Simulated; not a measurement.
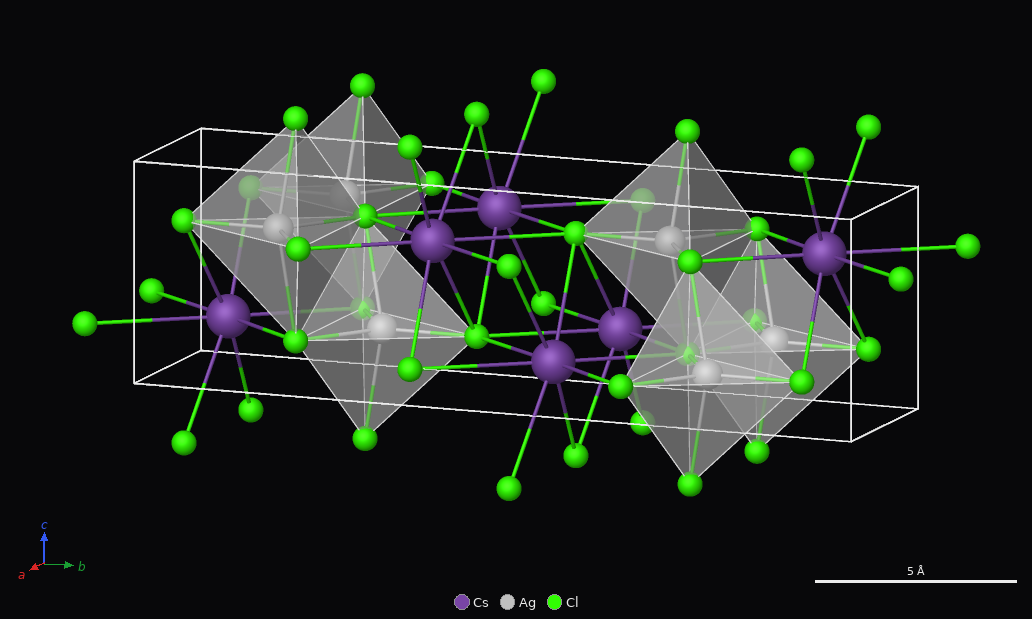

A polyhedral rendering, viewed slightly off an axis. Atoms at the boundary of the conventional unit cell (the box) are drawn once for each face, edge or corner they touch. Some atoms of the next cells are drawn as well.

CsAgCl2, space group Cmcm (No. 63), a = 4.417 Å, b = 19.283 Å, c = 5.650 Å, α = 90.00°, β = 90.00°, γ = 90.00°. The structure was taken from a structure as deposited in the Crystallography Open Database. Earlier steps of the study may have refined or changed the cell and positions. It was the input of a calculation with the program.

This one geometry was computed with an electronic-structure code (DFT, plane waves, PAW) at five levels of theory: r2SCAN, PBE0, HSE06, PBE with spin-orbit coupling and PBE. It was relaxed beforehand with r2SCAN.

Question: How does the band gap change with the level of theory?

Answer: PBE with spin-orbit coupling: a gap of 2.29 eV, indirect; PBE: a gap of 2.32 eV, indirect; r2SCAN: a gap of 2.85 eV, indirect; HSE06: a gap of 3.77 eV, indirect; PBE0: a gap of 4.49 eV, indirect.

Question: Collect the results in a table.

Answer:
| level | cutoff (eV) | k-mesh of the run's cell | gap (eV) | pressure (GPa) |
| --- | --- | --- | --- | --- |
| r2SCAN | 500 | 6×6×4 | 2.85 | 0.0 |
| PBE0 | 420 | 4×4×4 | 4.49 | 0.6 |
| HSE06 | 420 | 4×4×4 | 3.77 | 0.7 |
| PBE with spin-orbit coupling | 420 | 6×6×4 | 2.29 | 1.0 |
| PBE | 420 | 6×6×4 | 2.32 | 1.0 |

Gaps are taken on the k-mesh, the band path or extra points of each run.

Cost: 5 timed runs behind this (inputs of 8 atoms) took 21 s to 2.8 min of wall time each (median 31 s), on 2 threads of AMD EPYC 7R13 (Zen 3), plus one NVIDIA H100 GPU for 3 of the runs. For example: PBE band structure, 21 s on 2 threads; HSE06 single point, 2.8 min on one NVIDIA H100 GPU, with 2 threads. Each time covers all that its run computed. The hosts were shared, and the program was a development build.
